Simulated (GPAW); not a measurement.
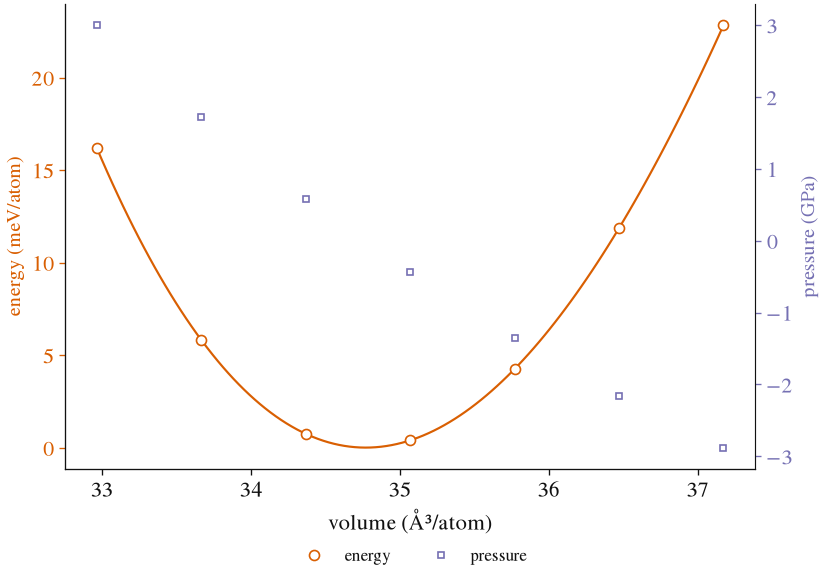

The figure shows the energy and pressure against volume for Bi, space group R-3m (No. 166).

Cell as given: a = 4.729 Å, b = 4.729 Å, c = 4.729 Å, α = 57.30°, β = 57.30°, γ = 57.30°; 2 atoms.

Method: PAW DFT in plane waves, on a grid or in atomic orbitals, no spin polarisation; energies at scaled volumes of the given cell, shape and fractions fixed, counted from the fit's minimum, third-order Birch-Murnaghan fit (GPAW 26.7.0). Level: PBEsol.

k mesh 7×7×7; occupations Fermi–Dirac; smearing width 0.05 eV; potentials PAW data sets made by gpaw setup for the functional; wave cutoff 600 eV; program settings basis pw.

Tabulate the plotted points.

| volume (Å³/atom) | energy (meV/atom) | pressure (GPa) |
| --- | --- | --- |
| 32.97 | 16.21 | 3.00 |
| 33.67 | 5.83 | 1.72 |
| 34.37 | 0.75 | 0.58 |
| 35.07 | 0.39 | −0.44 |
| 35.77 | 4.24 | −1.35 |
| 36.47 | 11.87 | −2.16 |
| 37.17 | 22.83 | −2.88 |

Caveats: spin-orbit coupling left out, heavy elements; the atomic fractions, and in a volume scan the shape, are frozen while scaling, which makes layered, chain and framework solids too stiff.

Timing: the PBEsol equation of state behind this (2 atoms in its input) took 53 s of wall time on 4 MPI ranks of Intel Xeon 6975P-C (Granite Rapids). The host was shared with other jobs.
